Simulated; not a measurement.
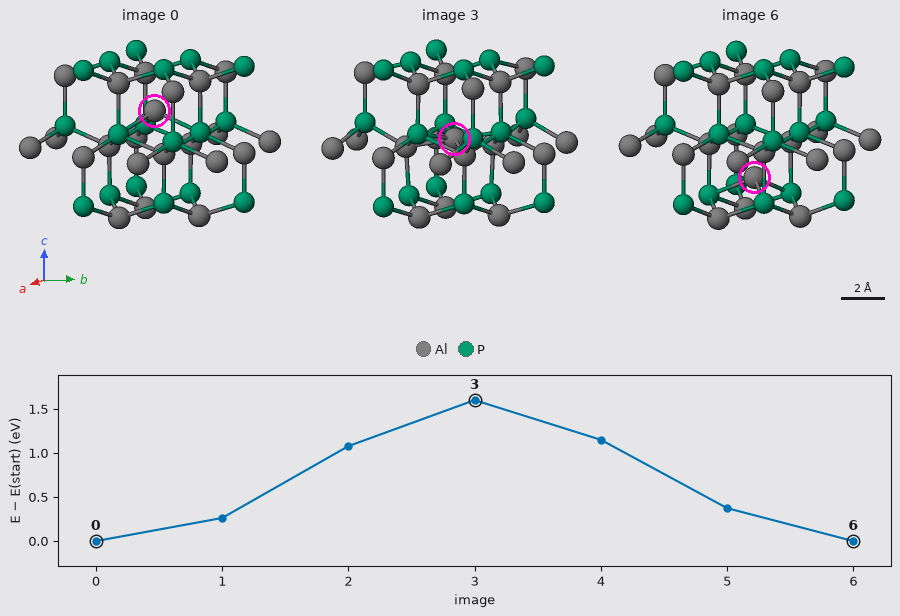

A search for the minimum-energy path of a defect cell of composition Al17P16 (33 atoms in the cell) by the nudged elastic band. Images are numbered from 0 (start) to 6 (end). Style: ball-and-stick. Shown: the atoms within 5.8 Å of the middle of the path, slightly off an axis. The moving atom is ringed, with any periodic copies. Bonds to atoms that aren't drawn are left out.

All numbers below come from DFT PBEsol, scalar-relativistic, plane waves, PAW. Set-up: plane-wave cutoff 420 eV; k-point mesh 2 × 2 × 2; Gaussian smearing 0.02 eV; 5 movable images; climbing image.

**Read off the barrier and say what moves.**

The barrier is about 1.60 eV in both directions, with image 3 at the top; the ends have the same energy. An Al atom travels furthest, 3.17 Å from end to end, along −c, on a straight line. At the highest image its nearest neighbour (P) is 2.36 Å away, against 2.46 Å at the start, and the surrounding atoms stand up to 0.18 Å off the mean of their end positions. The band converged in 6 iterations, with a climbing image at the top.

Limits of the set-up: the k-point mesh may be coarse for a cell with partly filled bands; the periodic images lie only 7.7 Å apart, so the values are limited by the cell's size.

Cost: 5.2 min on 4 threads of Intel(R) Xeon(R) Platinum 8375C CPU @ 2.90GHz (Ice Lake) (shared host), peak memory 3 GiB.
